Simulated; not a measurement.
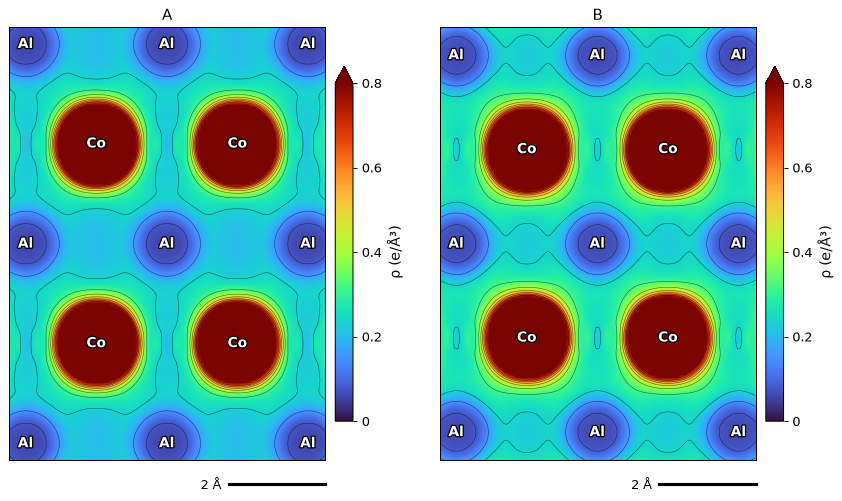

AlCo. The valence pseudo-density of two cells that differ in size and shape, on the (011̄) plane of each (indices in the axes of the calculation cell), at one length scale and on one colour scale; one has 11.2 and the other 12.6 Å³ an atom.

All numbers below come from DFT PBEsol, scalar-relativistic, plane waves, PAW.

In a PAW calculation such maps are meaningful between the atoms, not at the nuclei.

The larger cell:

```
CELL_PARAMETERS angstrom
2.93218 0.00000 0.00000
0.00000 2.93218 0.00000
0.00000 0.00000 2.93218
ATOMIC_POSITIONS crystal
Al 0.00000 0.00000 0.00000
Co 0.50000 0.50000 0.50000
```

The smaller cell: a = 2.932 Å, b = 2.932 Å, c = 2.594 Å, α = 90.00°, β = 90.00°, γ = 90.00°.

> Which is the denser cell? Describe the effect of the change.

Panel B is the smaller cell, by 12 % in volume. From the larger cell to the smaller, the shortest Al–Co contact goes from 2.54 to 2.45 Å, and the density at its midpoint from 0.29 to 0.33 e/Å³; the pressure goes from −17 to 4.1 GPa.

Of two timed runs behind this (PBEsol single point; inputs of 2 atoms), the shorter took 3.7 s of wall time and the longer 8.9 s, on one thread of Intel Xeon Platinum 8375C (Ice Lake). The hosts were shared with other jobs. The program was a development build.
